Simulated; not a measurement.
Cell and atoms:

```
Al Ni
1.0
     2.63975    0.00000    0.00000
     0.00000    2.63975    0.00000
     0.00000    0.00000    3.43167
Al Ni
1 1
Direct
  0.00000 0.00000 0.00000
  0.50000 0.50000 0.50000
```

> Describe what this structure looks like.

The material is AlNi. Its lattice is primitive tetragonal, its space group P4/mmm (No. 123). Among the common structure types it is CuAu (L1₀) type. Content of the cell: 1 Al, 1 Ni (Z = 1). Al is coordinated by eight Ni and four Al in a cuboctahedral arrangement (2.54 Å to Ni, 2.64 Å to Al). Each Ni has eight Al and four Ni in a cuboctahedral arrangement (2.54 Å to Al, 2.64 Å to Ni). The bonds build a three-dimensional framework.

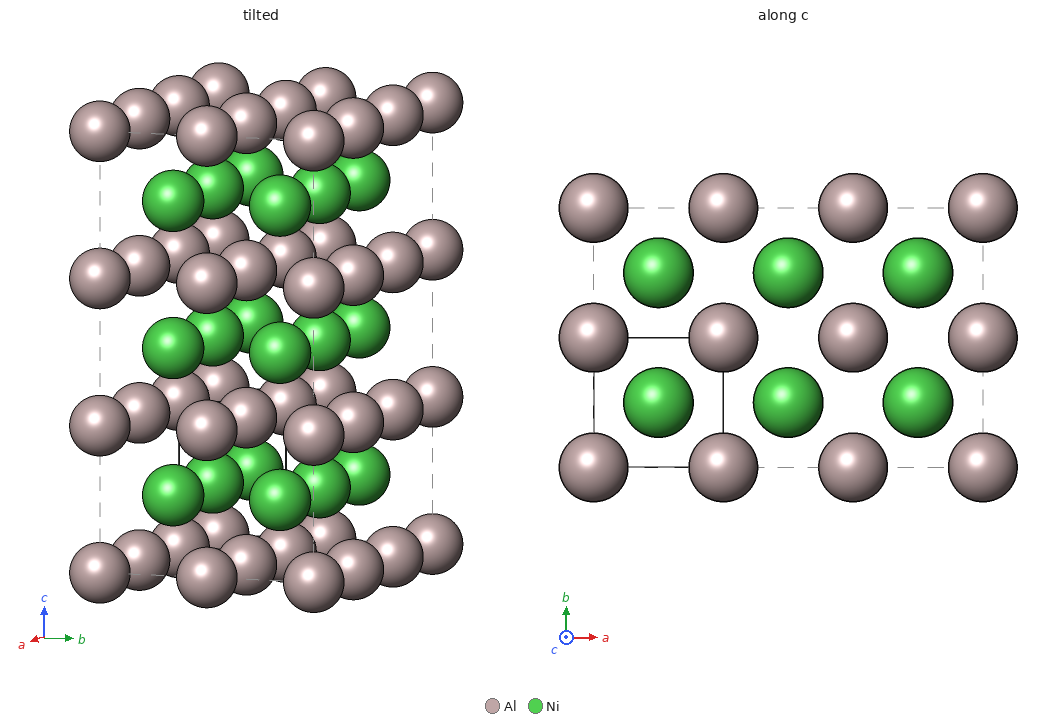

The image is a spheres-only drawing of a crystal, viewed slightly off an axis and along the c axis. Shown are 3×2×3 repeats of the conventional unit cell, one of them outlined in solid lines. Colours: aluminium light grey, nickel green.

The cell started as a structure as deposited in the Crystallography Open Database. The cell was then strained or its atoms displaced on purpose. It was run through an electronic-structure code as a DFT input.

The PBE single point behind this (2 atoms in its input) needed 9.1 s of wall time on one thread (processor not recorded). The program was a development build.
